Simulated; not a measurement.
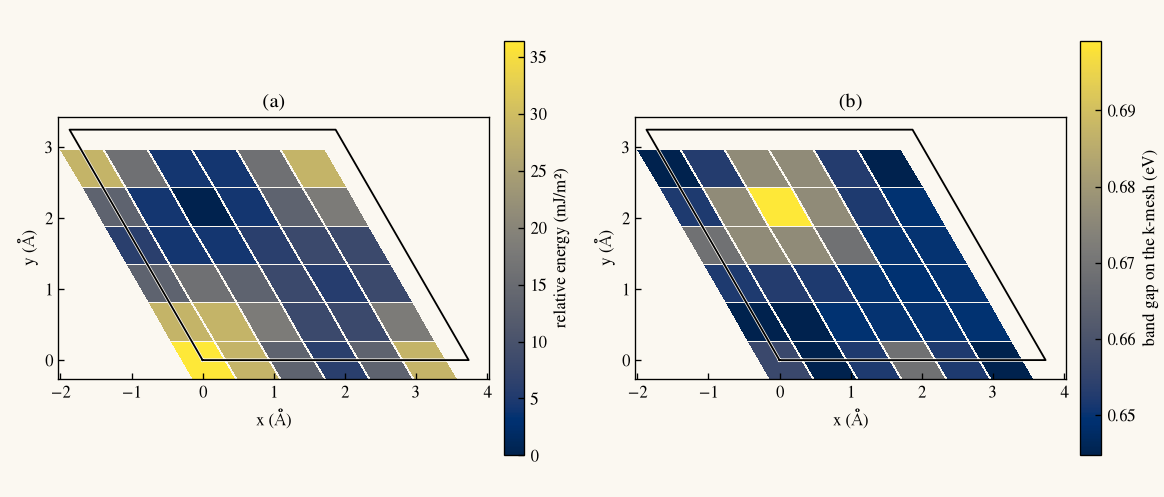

A bilayer of two SnSeS sheets (1T type) (6 atoms in the cell). The upper layer of a bilayer is slid over the lower one; relaxed at each slide: nothing; the origin of the map has Se4 above S3; the distance between the facing planes is held at 3.72 Å. Places are given modulo a cell vector. The map is drawn in real space over the plane of the slide. The grid has 6 × 6 points; 10 points were computed and 26 follow by symmetry. All energies are given in mJ/m² relative to the lowest grid point. At a held distance the lowest stacking need not be the one that binds best once the distance relaxes. The calculation used DFT PBE+D3(BJ), scalar-relativistic, plane waves, PAW. Settings: cutoff 420 eV, k-mesh 9×9×1, gaussian smearing 0.05 eV, no spin polarisation.

Panel (a) is the energy and panel (b) the computed band gap on the k-mesh on the same grid.

In the figure: one coloured cell a grid point, the outline of one cell of the plane.

How does the band gap on the k-mesh vary over the map, and what is it at the lowest grid point?

Answer. It runs from 0.64 eV at (0/6, 1/6) of the cell vectors to 0.70 eV at (2/6, 4/6) of the cell vectors. At the lowest grid point, (2/6, 4/6) of the cell vectors, it is 0.70 eV.

The run behind this (6 atoms in its input) took 3.1 min (wall time) on 4 threads of Arm Neoverse N1. The command was `dft run input.yaml --threads 4 --pin off --max-ram 12288MiB --backend cpu --events-out ev --progress --plain --runs-dir out`. The host was shared with other jobs. The program was a development build.
